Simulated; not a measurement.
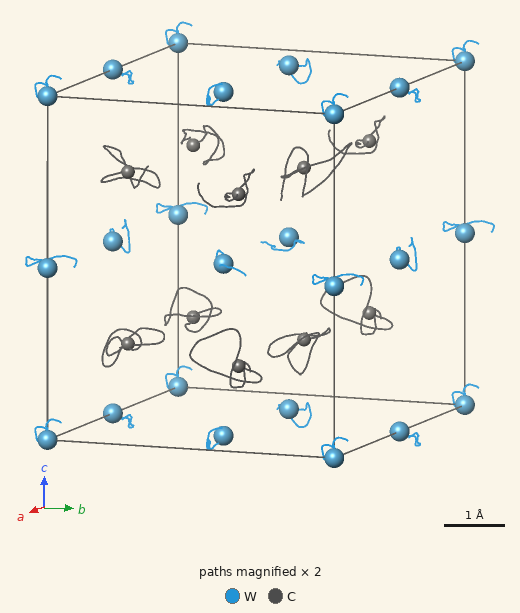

Molecular dynamics of a 16-atom cell of WC (set up in P-6m2), 135 fs long. The cell was cut from the crystal with space group P-6m2. Lines trace each atom's path, in the colour of its element; spheres stand at the starting positions. The excursions are magnified 2 times. Seen slightly off an axis in the simulation cell.

All numbers below come from DFT PBE, scalar-relativistic, plane waves, PAW. Set-up: plane-wave cutoff 420 eV; k-point mesh 2 × 2 × 2; Fermi-Dirac smearing 0.3 eV; volume 1.1 times that of the reference cell; Langevin thermostat (NVT); set temperature 3500 K; time step 0.75 fs; friction 0.02 per fs.

> Describe the motion.

In the second half of the run the atoms are, in the root-mean-square, this far from where they began (common drift taken out): C 0.24 Å, W 0.20 Å. The run lasts only 135 fs, too short to tell vibration from diffusion.

Limits of the set-up: the k-point mesh may be coarse for a cell with partly filled bands.

The run took 14 min on 1 thread of Arm Neoverse V2, on a shared host, peak memory 0.54 GiB.

PAW datasets: the set soft_1.
